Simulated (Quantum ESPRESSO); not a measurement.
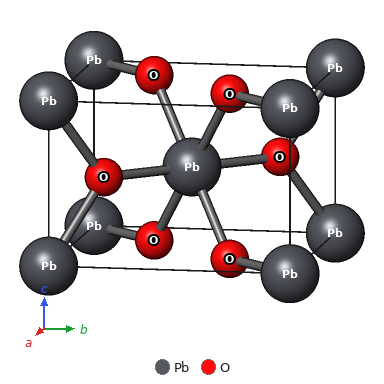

System: PbO₂, space group P4_2/mnm (No. 136). The picture shows the conventional cell.

Structure:
```
Pb O
1.0
     4.99496    0.00000    0.00000
     0.00000    4.99496    0.00000
     0.00000    0.00000    3.40900
Pb O
2 4
Direct
  0.50000 0.50000 0.50000
  0.00000 0.00000 0.00000
  0.69257 0.69257 0.00000
  0.80743 0.19257 0.50000
  0.19257 0.80743 0.50000
  0.30743 0.30743 0.00000
```

Computed with Quantum ESPRESSO 7.5: plane-wave DFT, no spin polarisation; energies at scaled volumes of the given cell, shape and fractions fixed, counted from the fit's minimum, third-order Birch-Murnaghan fit. Level: PBE.

- k mesh: 6×6×8
- occupations: Fermi–Dirac
- smearing width: 0.05 eV
- potentials: SSSP 1.3 efficiency PBE
- wave cutoff: 748.3 eV
- density cutoff: 5987 eV

Describe the result: the energy and pressure against volume. The volume takes the values 13.32, 13.61, 13.89, 14.18, 14.46, 14.74, 15.03 Å³/atom.

A third-order Birch–Murnaghan fit gives V0 = 14.92 Å³/atom, B0 = 120 GPa and B′ = 5.3. The energy falls from 80.85 meV/atom at volume 13.32 Å³/atom to 0.27 meV/atom at 15.03 Å³/atom. The pressure falls from 17.90 GPa at volume 13.32 Å³/atom to −1.10 GPa at 15.03 Å³/atom, and changes sign near 14.89 Å³/atom.

| volume (Å³/atom) | energy (meV/atom) | pressure (GPa) |
| --- | --- | --- |
| 13.32 | 80.85 | 17.90 |
| 13.61 | 52.33 | 13.70 |
| 13.89 | 30.82 | 10.00 |
| 14.18 | 15.52 | 6.72 |
| 14.46 | 5.73 | 3.79 |
| 14.74 | 0.82 | 1.20 |
| 15.03 | 0.27 | −1.10 |

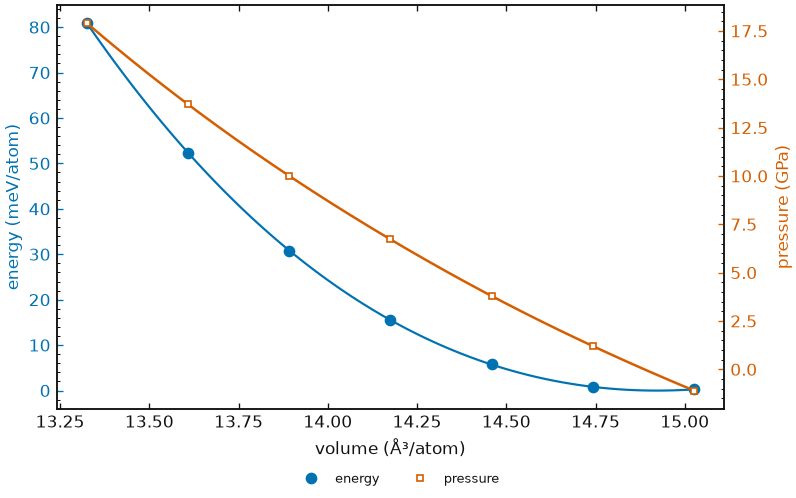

Limits of the calculation: spin-orbit coupling left out, heavy elements; the atomic fractions, and in a volume scan the shape, are frozen while scaling, which makes layered, chain and framework solids too stiff.

Run time: the PBE equation of state behind this (6 atoms in its input) needed 11 min of wall time on 2 MPI ranks of Arm Neoverse V2. Launch command: `OMP_NUM_THREADS=1 mpirun -n 2 pw.x -nk 2 -in pw.in > pw.out`. The host was shared with other jobs, which can slow a run.
